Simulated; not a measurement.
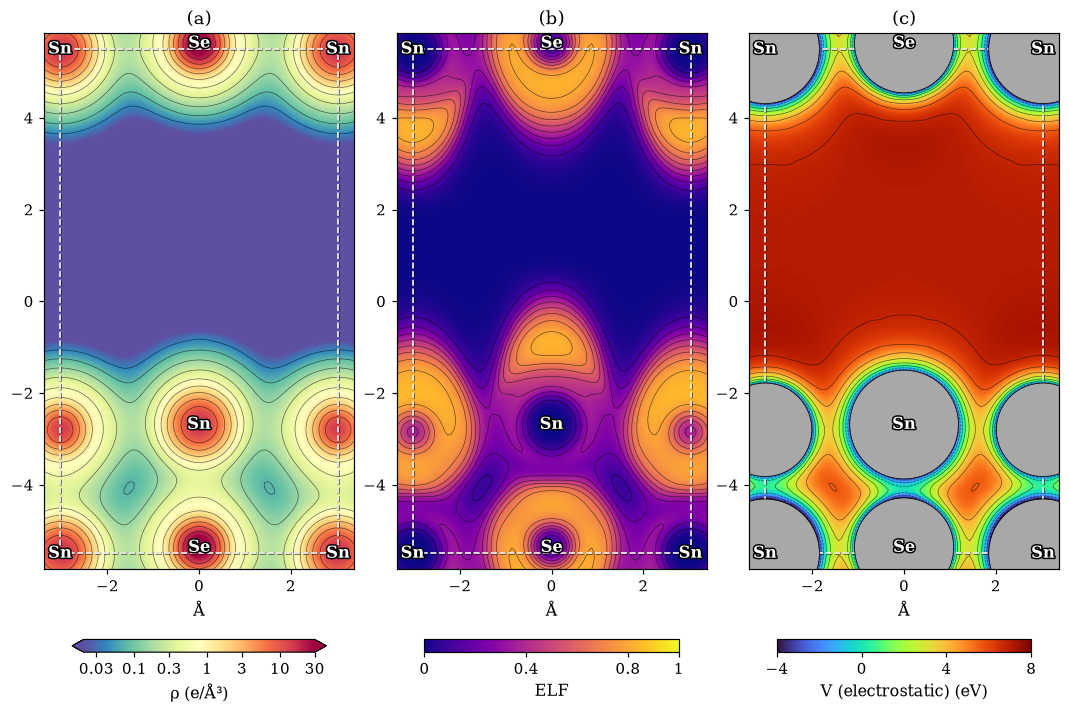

Figure. SnSe. (a) valence pseudo-density; (b) electron localisation function; (c) electrostatic potential (local pseudopotential plus Hartree) felt by an electron on the (100) plane of the conventional cell. Grey discs cover the atomic cores in the potential map.

Space group Cm; a structure from a database of computed crystals, not necessarily the ambient phase; changed on purpose from its base cell (atom 3 (Se) moved +0.360 A towards its neighbour atom 2 (Sn) at 3.033 A); not relaxed (largest force 0.8 eV/Å).

Theory: DFT r2SCAN, scalar-relativistic, plane waves, PAW.

In a PAW calculation such maps are meaningful between the atoms, not at the nuclei.

```
CELL_PARAMETERS angstrom
4.28533 4.28533 0.00000
-4.28533 4.28533 0.00000
0.00000 0.00000 10.99069
ATOMIC_POSITIONS crystal
Sn 0.00000 0.00000 0.37223
Sn 0.50000 0.50000 0.37223
Sn 0.00000 0.50000 0.62777
Sn 0.50000 0.00000 0.62777
Se 0.44065 0.50000 0.61743
Se 0.94065 0.00000 0.61743
Se 0.00000 0.50000 0.38396
Se 0.50000 0.00000 0.38396
```

**What does the map show?**

The section cuts through Sn and Se sites.
Atoms just off the plane (Se, 0.4 Å away) can leave unmarked features too.
Sn–Se (2.68 Å): the density is about 0.42 e/Å³ at the midpoint; the ELF is about 0.60 at the midpoint.
Sn–Se (3.03 Å): ρ at the midpoint is about 0.22 e/Å³; the ELF is about 0.40 at the midpoint and 0.30 at its lowest between the atoms.
The density dies away to nearly zero in the voids.
Outside the cores the potential energy rises away from the atoms and is highest about 2.2 Å from the nearest atoms; its zero is arbitrary.

The r2SCAN single point behind this (4 atoms in its input) needed 44 s on 2 threads of Arm Neoverse V1, with a peak memory of 0.85 GiB. Command: `dft run input.yaml --threads 2 --pin off --max-ram 5120MiB --backend cpu --events-out ev --progress --plain --runs-dir out`. The host was shared with other jobs. The program was a development build.
